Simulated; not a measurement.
Al2In3Sb4 (slab)

Input

```
crystal:
  lattice:
    - [4.5383186733, 0.0, 0.0]
    - [0.0, 4.5383186733, 0.0]
    - [0.0, 0.0, 27.8614217431]
  atoms:
    - { symbol: In, position: [0.5, 0.5, 0.2691894215] }
    - { symbol: Sb, position: [0.5, 0.0, 0.3309574404] }
    - { symbol: Al, position: [0.0, 0.0, 0.3845947107] }
    - { symbol: Sb, position: [0.0, 0.5, 0.438231981] }
    - { symbol: In, position: [0.5, 0.5, 0.5] }
    - { symbol: Sb, position: [0.5, 0.0, 0.561768019] }
    - { symbol: Al, position: [0.0, 0.0, 0.6154052893] }
    - { symbol: Sb, position: [0.0, 0.5, 0.6690425596] }
    - { symbol: In, position: [0.5, 0.5, 0.7308105785] }
basis:
  ecutwfc: 420
kpoints:
  mp_grid: { grid: [8, 8, 1] }
hamiltonian:
  xc: pbe
scf:
  occupations: { method: gaussian, width: 0.05 }
output:
  forces: true
  eigenvalues: true
  write_density: true
  write_potential: true
  elf: true
  volumetric_format: npy
relax:
  adjacent_minimum: "off"
  f_tol: 0.02
  max_steps: 60
efield:
  axis: 3
  dipole_correction: true
  ramp_width: 0.04
```

Command:

```sh
dft run input.yaml --threads 1 --pin off --max-ram 2560MiB --backend cpu --events-out ev --progress --plain --runs-dir out
```

The fields are those of the run's last geometry, not of the input's.

Computed without spin polarisation.

All numbers below come from an electronic-structure code, DFT PBE, scalar-relativistic, plane waves, PAW.

Question: What will maps of the valence pseudo-density and electron localisation function show?

Answer: Al–Sb (2.71 Å): ρ is about 0.37 e/Å³ halfway; the ELF peaks at about 0.90 between the atoms.

Question: Metal or insulator at this level of theory?

Answer: It has no gap at the Fermi level in this calculation.

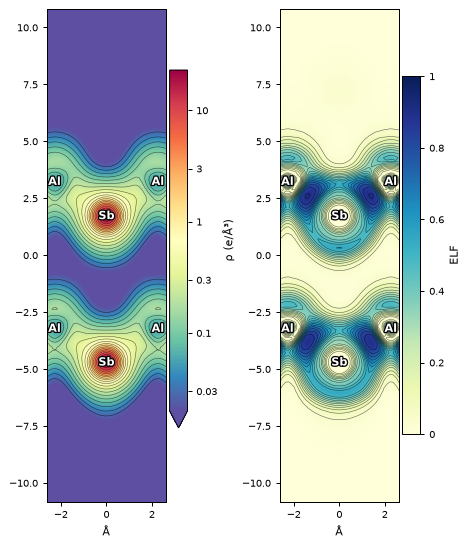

Computed valence pseudo-density and electron localisation function on the (010) plane of the calculation cell, a cut from vacuum to vacuum, in this order. 

Core electrons are frozen (PAW), and the valence fields are smoothed inside the atomic spheres.

The PBE relaxation behind this (9 atoms in its input) took 14 min of wall time on one thread of Intel Xeon at 2.5 GHz (Skylake/Cascade Lake), with a peak memory of 1.1 GiB. The host was shared, so the time is rough. The program was a development build.
